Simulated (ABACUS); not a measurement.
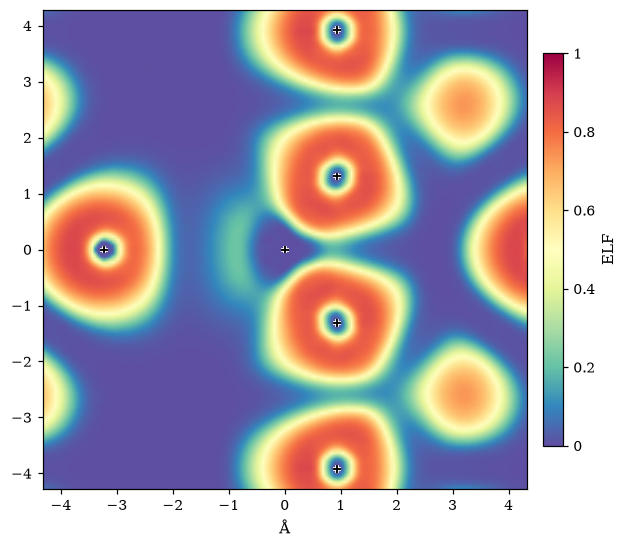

The ELF on a plane through atoms (crosses mark nuclei in the plane).

All numbers below come from Kohn-Sham DFT of a periodic cell, PBE, PseudoDojo NC SR 0.4.1 PBE standard (ABACUS).

Candidates:
A. SiO$_{2}$, a = 7.95 Å, b = 7.95 Å, c = 7.85 Å, α = 90.00°, β = 90.00°, γ = 120.00°. Space group R32; a structure from a database of computed crystals, not necessarily the ambient phase; not relaxed (largest force 0.4 eV/Å); computed pressure about 4 GPa in this cell.
B. Te$_{2}$W, a = 3.56 Å, b = 3.56 Å, c = 14.85 Å, α = 90.00°, β = 90.00°, γ = 120.00°. Space group P1; a structure from a database of computed crystals, not necessarily the ambient phase; changed on purpose from its base cell (atoms moved at random by about 0.05 A); not relaxed (largest force 1.1 eV/Å).

Question: Which system is this?

Answer: Candidate A: SiO$_{2}$ on the (010) plane of the conventional cell, which holds Si and O. Si–O (1.61 Å): the ELF peaks at about 0.85 between the atoms, as expected for a shared but strongly polarised pair.

Time and hardware: of two timed runs behind this (PBE single point; inputs of 6 to 9 atoms), the shorter took 34 s of wall time and the longer 3.4 min, on 4 MPI ranks of AMD EPYC 9R45 (Zen 5) or Intel Xeon Platinum 8581C (Emerald Rapids). Launch command: `OMP_NUM_THREADS=1 mpirun -np 4 abacus > log`. The hosts were shared with other jobs.
